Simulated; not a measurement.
# Single-point calculation, with input and output: Al$_{15}$CuO$_{24}$ (part 1 of 2)

Al$_{15}$CuO$_{24}$ (defect cell, 40 atoms in the cell), computed with DFT PBE, scalar-relativistic, plane waves, PAW, spin-polarised.

The structure derives from an entry of the Crystallography Open Database. Figures and captions count atoms from 1; the log counts them from 0 in places.

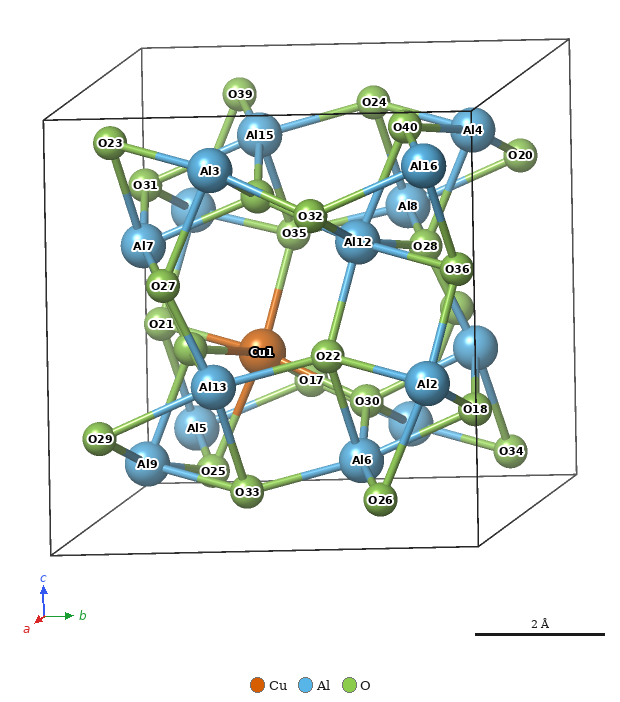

**Figure 1.** The input geometry (ball-and-stick view of the cell of the calculation, seen slightly off an axis; atoms are numbered from 1 in the order of the input). Near neighbours in the crystal (not all of them lie inside the picture): Cu has 6 O at 1.93 to 2.03 Å; Al has 6 O at 1.84 to 1.99 Å; O has 3 Al at 1.84 to 1.96 Å and 1 Cu at 1.93 to 2.03 Å; O has 4 Al at 1.85 to 1.99 Å.

## Key numbers

- outcome: converged
- electrons treated: 208
- free energy: −28358.7231 eV
- Fermi energy: 9.039 eV
- gap on the k-point mesh: 1.00 eV
- net moment of the cell: 2.00 μB
- integrated absolute moment: 2.13 μB
- largest force (length of the vector): 0.020 eV/Å
- hardware: 4 threads of AMD EPYC (Zen 3), 64 GiB of memory available, shared host
- wall time: 75 s (CPU time 4.8 min)
- peak memory: 1.5 GiB

Notes on the run: no lower state was ruled out. Semilocal DFT without U tends to delocalise the d electrons of such compounds and to underestimate the gap.

## The input
```yaml
crystal:
  lattice:
    - [-4.7605, -2.748476, 4.331867]
    - [4.7605, -2.748476, 4.331867]
    - [0.0, 5.496952, 4.331867]
  atoms:
    - { symbol: Cu, position: [0.3519968941, 0.3521903998, 0.3522822531], spin: 0.94 }
    - { symbol: Al, position: [0.8523349035, 0.8526130483, 0.3529150603] }
    - { symbol: Al, position: [0.8523762637, 0.3526391892, 0.8527322073] }
    - { symbol: Al, position: [0.3523918772, 0.852626065, 0.8526894014] }
    - { symbol: Al, position: [0.148499821, 0.1487605457, 0.1489727528] }
    - { symbol: Al, position: [0.6504782804, 0.6489133962, 0.1472657223] }
    - { symbol: Al, position: [0.6486699551, 0.1471006567, 0.6508145765] }
    - { symbol: Al, position: [0.1468930678, 0.6506642052, 0.6490170973] }
    - { symbol: Al, position: [0.6490741396, 0.1481637086, 0.1493615605] }
    - { symbol: Al, position: [0.1489540831, 0.6493090973, 0.1483870735] }
    - { symbol: Al, position: [0.1479420706, 0.1491983889, 0.6493271754] }
    - { symbol: Al, position: [0.6480102753, 0.6482777856, 0.6484271426] }
    - { symbol: Al, position: [0.8509409905, 0.3521264967, 0.3544911611] }
    - { symbol: Al, position: [0.3541263567, 0.8511643084, 0.3522440263] }
    - { symbol: Al, position: [0.3518160619, 0.3542559488, 0.8512915777] }
    - { symbol: Al, position: [0.8522587159, 0.8525518319, 0.8525957479] }
    - { symbol: O, position: [0.090914028, 0.4051017544, 0.2441214251], spin: 0.14 }
    - { symbol: O, position: [0.5979339653, 0.9040963206, 0.2507379998], spin: 0.01 }
    - { symbol: O, position: [0.5966764676, 0.4035480875, 0.7496723199] }
    - { symbol: O, position: [0.09682005, 0.903768093, 0.7506628067] }
    - { symbol: O, position: [0.2438299999, 0.091158516, 0.4051732096], spin: 0.14 }
    - { symbol: O, position: [0.7492779279, 0.5969173929, 0.4037054261] }
    - { symbol: O, position: [0.750278266, 0.0970650042, 0.9039458587] }
    - { symbol: O, position: [0.2503559582, 0.5981346714, 0.9042734293], spin: 0.01 }
    - { symbol: O, position: [0.4048581258, 0.2440452591, 0.0913048462], spin: 0.14 }
    - { symbol: O, position: [0.9035435833, 0.7505294741, 0.0971460086] }
    - { symbol: O, position: [0.9038834226, 0.2506146585, 0.59834366], spin: 0.01 }
    - { symbol: O, position: [0.4032945904, 0.7494881261, 0.5970909765] }
    - { symbol: O, position: [0.9042700951, 0.0963244789, 0.2498838164], spin: 0.01 }
    - { symbol: O, position: [0.4041181826, 0.6062546234, 0.2434261553], spin: 0.14 }
    - { symbol: O, position: [0.4032268407, 0.0969384305, 0.7493371023], spin: 0.01 }
    - { symbol: O, position: [0.9027028345, 0.5975260218, 0.7513637364] }
    - { symbol: O, position: [0.7490393153, 0.403476625, 0.0970708824], spin: 0.01 }
    - { symbol: O, position: [0.2494721128, 0.904501318, 0.0964482388], spin: 0.01 }
    - { symbol: O, position: [0.2430444445, 0.4043541546, 0.6063872113], spin: 0.14 }
    - { symbol: O, position: [0.7509600474, 0.9029550013, 0.5977477294] }
    - { symbol: O, position: [0.6060683811, 0.24324689, 0.4044683675], spin: 0.14 }
    - { symbol: O, position: [0.0967121006, 0.7491982222, 0.4035823899], spin: 0.01 }
    - { symbol: O, position: [0.0960873861, 0.2496982372, 0.9046586818], spin: 0.01 }
    - { symbol: O, position: [0.5972450267, 0.7512139797, 0.9031325529] }
magnetization:
  spin_polarized: true
basis:
  ecutwfc: 420
  fft_grid_basis: typed
kpoints:
  mp_grid: { grid: [3, 3, 3] }
hamiltonian:
  xc: pbe
  pseudopotentials: { kind: paw }
scf:
  occupations: { method: gaussian, width: 0.05 }
  n_extra_bands: 15
output:
  forces: true
  stress: false
  eigenvalues: true
  bader: false
  write_density: false
  volumetric_format: npy
  populations: true
  band_densities:
    - { e_range: [-1.1, -0.49] }
    - { e_range: [0.49, 1.1] }
    - { e_range: [0.47, 0.57] }
    - { e_range: [-0.6, -0.47] }
  dos:
    e_range: [-30, 8]
    de: 0.02
    method: { smearing: { sigma: 0.03, scheme: gaussian } }
    projected: { site_lists: { Al: [Al], Cu: [Cu], O: [O] } }
checkpoint:
  read: start.run
  write: ck
  compress: false
  write_wavefunctions: false
  write_every: 100000
```

Run as:
```bash
dft run input.yaml --threads 4 --pin off --max-ram 10240MiB --backend cpu --events-out ev --progress --plain --runs-dir out
```

## What the program printed
```
Warning: the band count 119 (scf.n_extra_bands) hosts the net moment |M| = 1.8700 μB (N_el = 208) but caps the reachable moment at 2·n_bands − N_el = 30.0000 μB, below the 145 bands that the automatic rule leaves for it — a moment growing past the seed, or the majority channel's smearing tail, pins there with fewer empty majority states than that count leaves; raise or omit scf.n_extra_bands unless the cap is intended
Warning: checkpoint.read: spin seed differs: saved b781455e1dab…, current 6581a916f1c0…; the loaded state replaces the seed-built initial guess (but the starting_ns of a DFT+U solve that opens without the state's occupation matrices), so the run may converge into the producing seed's basin, or, where the symmetry group that follows from this deck's starting moments and starting_ns does not hold the saved magnetisation, lose that magnetisation at its first build. Where atoms have moved since the state was saved, this difference can also decide whether moments are moved with them. A self-consistent run of this deck without the state starts from its starting moments and, under a DFT+U term, its starting_ns
scf.n_extra_bands = 15 over 104 filled bands (N_el = 208.0): the run solves 119 bands
Engine: dft, x86_64-unknown-linux-gnu
Pseudopotentials: kind: paw
Pseudopotential: Cu, paw, valence charge 19, recommended cutoff 420 eV (normal), Cu.paw
Pseudopotential: Al, paw, valence charge 3, recommended cutoff 420 eV (normal), Al.paw
Pseudopotential: O, paw, valence charge 6, recommended cutoff 420 eV (normal), O.paw
Functional definition: PBE
  parameter kappa = 0.804
  parameter beta = 0.06672455060314922
  exchange = pbe_x(kappa = kappa, mu = beta*pi^2/3)
  correlation = pbe_c(beta = beta)
Crystal: 40 atoms, lattice volume = 340.072 Å³
Basis set: ecut = 420 eV, 6681 PW (Γ), exchange–correlation on 96×96×96 points (8 copies of the dense FFT grid, shifted against one another)
Bands: 119, of which v1, the nominal top of the filled ones, is band 104 counted from 1 (103 counted from 0)
Symmetry: 1 space group operations
Space group: P1 (ITA 1), of the structure as read, at distance tolerance 7.0e-5 Å
Magnetic group: BNS 1.1 (UNI 1), of the structure as read, at distance tolerance 7.0e-5 Å
k-points: 14 of 27 (time reversal used)
Non-local potential: Cu, projectors of the file, l = 0: 3, l = 1: 2, l = 2: 3, l = 3: 1
Non-local potential: Al, projectors of the file, l = 0: 2, l = 1: 2, l = 2: 1
Non-local potential: O, projectors of the file, l = 0: 2, l = 1: 2, l = 2: 1
PAW form: soft (Blöchl's): semilocal exchange-correlation on the pseudo side does not see the compensation charge
PAW one-centre angular grid: Cu, 590 points (default); XC on 64 Gauss nodes
PAW one-centre angular grid: Al, 110 points (default); XC on 64 Gauss nodes
PAW one-centre angular grid: O, 110 points (default); XC on 64 Gauss nodes
Initial density: read from a saved state, or passed on in memory by an earlier SCF of this step, an earlier step, the calling program or the single point that the run made first
Stability of the state it starts from, as read at its close in the collinear treatment: not read negative (Ritz values of 1 − χ₀K, real part plus size of imaginary part, from 0.87 to 0.88, by the mixing steps under no symmetry, where an eigenvalue check first deferred convergence); its run was given moments
Starting moments: Σ|m| = 1.87 μB on 16 of 40 sites; this step starts from the density that it was given
Initial wavefunctions: pseudopotential atomic-orbital guess
Functional: x = pbe(κ = 0.804, μ = 0.2195149727645171), c = pbe(β = 0.06672455060314922)
iter 1 solved again at ethr=6.93e-8 eV; its pass at ethr=3.10e-3 eV (dr2=1.44e-4 eV) is discarded
SCF iter   1: F=—  HF=-28358.722633 eV  |F-HF|=—  |Δ(HF+E_count)|=         —  Δρ=1.87e-6 (↑5.51e-7 ↓1.87e-6)  dr2=1.54e-8  dr2_m=1.47e-9  M=2.000 μB ∫|m|=2.132 μB  β_m=0.30  ethr=6.93e-8  ⟨swp⟩=3.4  Hψ=24970  notcnv=0
eigensolver tolerance schedule: the retry pair's looser diagonalisation over-reported the residual by 9381.00 of it (diagonalisation noise at 0.27 of the residual, at the tolerance the schedule requests for it); recorded, not acted on — ethr = c·dr2/N_el stays at c = 1.0e-1
preconditioner: auto → Resta (q_TF=auto, 2.514 Å⁻¹)  ε∞=4.4  [insulator: Δε(μ)=1.002 eV  Ē_g=15.380 eV  σ=0.050 eV  W_gap=1.00  n_scr=86 (ndim 8)  ℏωp=28.5 eV  f_vac=0.000  D(μ)=0.00/eV (n_scr^D=0)  ε∞_Penn≈4.4]
spin=Collinear: Resta preconditioning applied to the charge; magnetization (m = ρ↑ − ρ↓) channel mixes plain (no charge-response kernel on spin).
SCF iter   2: F=—  HF=-28358.723086 eV  |F-HF|=—  |Δ(HF+E_count)|=   4.53e-4  Δρ=1.03e-6 (↑2.79e-7 ↓1.03e-6)  dr2=3.66e-9  dr2_m=4.98e-10  M=2.000 μB ∫|m|=2.132 μB  β_m=0.25  ethr=7.39e-12  ⟨swp⟩=9.9  Hψ=15470  notcnv=0
SCF iter   3: F=-28358.723086 eV  HF=-28358.723086 eV  |F-HF|=1.35e-10  |Δ(HF+E_count)|=  7.20e-10  Δρ=1.08e-7 (↑1.08e-7 ↓1.06e-7)  dr2=1.41e-10  dr2_m=1.77e-12  M=2.000 μB ∫|m|=2.132 μB  ethr=1.76e-12  ⟨swp⟩=1.0  Hψ=9674  notcnv=0
SCF 1 converged in 3 iterations: F = -28358.723086 eV  dr2 = 1.41e-10
  greatest PAW one-centre occupation: 1.000 electrons in one spin orbital (limit 2), on the Cu atom at site 0 (counted from 0), in its partial waves of l = 0
SCF converged after 3 iterations
Magnetization: 2.0000 μB (105.0000 up, 103.0000 down)
Absolute magnetization: 2.1297 μB (∫|ρ↑−ρ↓|, with the PAW one-centre terms)
Spin contamination: 0.0024 ħ² per cell (⟨S²⟩ above its minimum at these occupations)
Per-site moments (μB) at R_I (Å): [(0.9431049789031091, 0.7964833634871202), (-2.8565148048906107e-5, 0.7640875360183379), (-2.823192994793709e-5, 0.7640010898414665), (-2.8225600420207834e-5, 0.7640724168460316), (-0.00017300361752933054, 0.7639419163096227), (0.0001226257796302383, 0.7593262225662128), (0.0001237824821118163, 0.7592438452551098), (0.00012275212282722076, 0.759168586150412), (-0.0005649311900458716, 0.763033720776138), (-0.0005651720941027882, 0.7632003059088858), (-0.0005635330110026395, 0.7629396942529774), (5.4589003113869555e-6, 0.7647248078643736), (0.0008527497605411422, 0.7618795757944605), (0.0008565332744345342, 0.7618315728834695), (0.000856630914464659, 0.7618753010112068), (9.107570871032787e-5, 0.7648645487830378), (0.13867984659642432, 0.7618795757944605), (0.00632353029975277, 0.763033720776138), (0.0013666220176620095, 0.7640991084591024), (0.0025033835838569845, 0.7648645487830378), (0.138289035578334, 0.7618315728834695), (0.0013564644720112668, 0.7639035771337492), (0.0025087033359664696, 0.7648698648675106), (0.0063381755555698745, 0.7632003059088858), (0.13869846237576966, 0.7618753010112068), (0.002511299979937869, 0.7649596077909673), (0.006313982852708601, 0.7629396942529774), (0.0013579357251785101, 0.7640322416994882), (0.014537574830759471, 0.7639419163096227), (0.1367274611623151, 0.7593262225662128), (0.011314588227805348, 0.7635713736111875), (0.002715902205365548, 0.7646337299324255), (0.011378890871740438, 0.763608533212779), (0.014570609923292174, 0.7640724168460316), (0.13649558952386132, 0.759168586150412), (0.002706637366169039, 0.7645071661562107), (0.13654735396330772, 0.7592438452551098), (0.011292076937594852, 0.7635712806435435), (0.014528969683431855, 0.7640010898414665), (0.0027207643485777115, 0.7646605768547579)]
Free energy (F): -28358.723086 eV
Harris-Foulkes:  -28358.723086 eV  (|F-HF|=1.35e-10)
Internal energy: -28358.723086 eV  (E = F + TS)
E sigma→0 (E₀):  -28358.723086 eV
Fermi energy:    9.039165 eV
--- Per-component energies (eV) ---
  E_band       = -222.726950
  E_kinetic    = 5004.726950
  E_local      = -14340.825714  (includes V_loc(G=0)·N_el)
  E_nonlocal   = 1670.308310
  E_hartree    = 5837.816410
  E_xc         = -2503.001422
  E_vxc        = -2873.295706  (∫ρ·V_xc dr)
  E_paw        = -12471.633992  (= ΣΔE_a)
  E_vpaw       = -1359.334297  (= ΣTr[D̂ρ^β])
  E_aug_tail   = 0.060927  (compensation charges beyond the density's cutoff)
  E_ewald      = -11556.174557
  E_smearing   = -0.000000  (= −TS)
  E_closure    = 0.000000  (closes the sum)
  Σ components = -28358.723086   (vs F -28358.723086, Δ=0.00e0)
```
